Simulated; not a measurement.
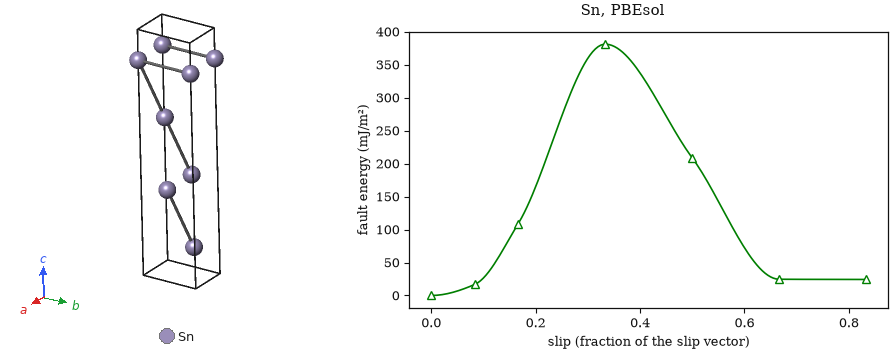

Plotted: fault energy against slip for Sn, space group I4/mmm (No. 139). The cell is drawn beside the plot.

Starting cell:
```yaml
crystal:
  lattice:
    - [-1.61733, 1.61733, -2.53388]
    - [-3.23465, 0.00000, 0.00000]
    - [0.00000, 9.70396, 5.06776]
  atoms:
    - { symbol: Sn, position: [0.00000, 0.00000, 0.87500] }
    - { symbol: Sn, position: [0.50000, 0.75000, 0.12500] }
    - { symbol: Sn, position: [0.00000, 0.50000, 0.37500] }
    - { symbol: Sn, position: [0.50000, 0.25000, 0.62500] }
```

Computed with an electronic-structure code: rigid slide of a crystal across a plane by tilting cell vector c, one fault a cell, unrelaxed, by plane-wave density functional theory with PAW datasets, free energies less that of the undisturbed cell; scalar-relativistic. Level: PBEsol, no spin polarisation.

- wave cutoff: 420 eV
- k mesh: 20×21×6
- occupations: Gaussian
- smearing width: 0.15 eV
- k shift: (0, 0, 0) (mesh steps)
- start: relaxed
- height of the cut: 0 (fraction of cell vector c)
- slip vector: (1, 1) (multiples of cell vectors a and b)

From this curve and the settings, what does the calculation give for the shear traction at the same points?

The shear traction goes from −0.20 GPa at slip 0.0000 to 0.00 GPa at 0.8333, not monotonically, with a high of 2.84 GPa at 0.1667 and a low of −3.31 GPa at 0.5000.

| slip (fraction of the slip vector) | shear traction (GPa) |
| --- | --- |
| 0.0000 | −0.20 |
| 0.0833 | 1.05 |
| 0.1667 | 2.84 |
| 0.3333 | 1.13 |
| 0.5000 | −3.31 |
| 0.6667 | −0.45 |
| 0.8333 | 0.00 |

Time and hardware: 7 of the runs behind this (PBEsol single point; inputs of 4 atoms) needed 34 to 50 s of wall time each (median 37 s), on 2 threads of AMD EPYC 9R45 (Zen 5). Launch command: `dft run input.yaml --threads 2 --pin off --max-ram 5120MiB --backend cpu --events-out ev --progress --plain --runs-dir out`. The hosts were shared, and the program was a development build.
